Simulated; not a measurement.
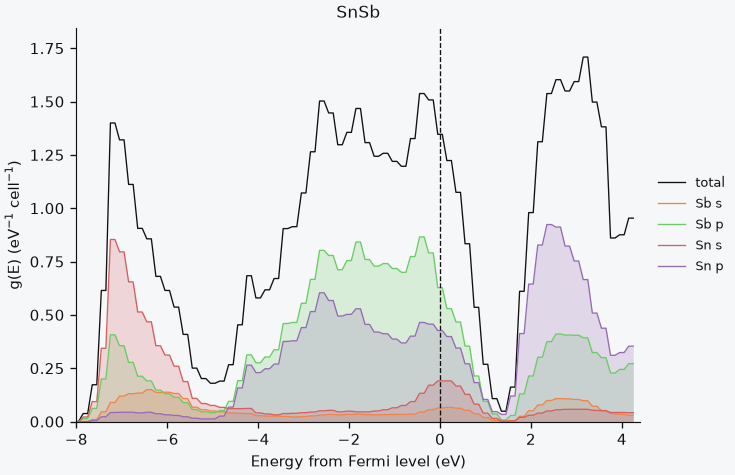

Density of states. Energies are counted from the Fermi level. The partial curves are projected on atomic shells.

Structure: SnSb, space group R-3m, 2 atoms in the primitive cell; a = 4.307 Å, c = 10.721 Å (hexagonal axes).

Level of theory: LDA, all-electron LAPW, relativistic spinors, spin-orbit coupling, no magnetisation, 6×6×6 k mesh in the self-consistent step, Fermi-Dirac smearing of 0.05 eV.

Metal or insulator, and how many states lie at the Fermi level?

It is a metal. The density of states at the Fermi level is about 1.3 per eV and cell (mean within 0.25 eV), or 0.67 per atom.

What carries the states at the Fermi level?

By projected weight, the states within 0.3 eV of the Fermi level are Sb p (49 %), Sn p (32 %) and Sn s (14 %).

The density of states comes from the program's own step for it, whose mesh and broadening can differ from those of the self-consistent step. The k mesh is thin for a metal, so its Fermi level is uncertain by some hundredths of an eV. The k mesh is thin for a density of states, so fine features aren't converged.

The run behind this (2 atoms in its input) took 1.8 min (wall time) on one thread of Arm Neoverse V1, with a peak memory of 0.56 GiB. Command: `dft run input.yaml --threads 1 --pin off --max-ram 2560MiB --backend cpu --events-out ev --progress --plain --runs-dir out`. The host was shared, and the program was a development build.
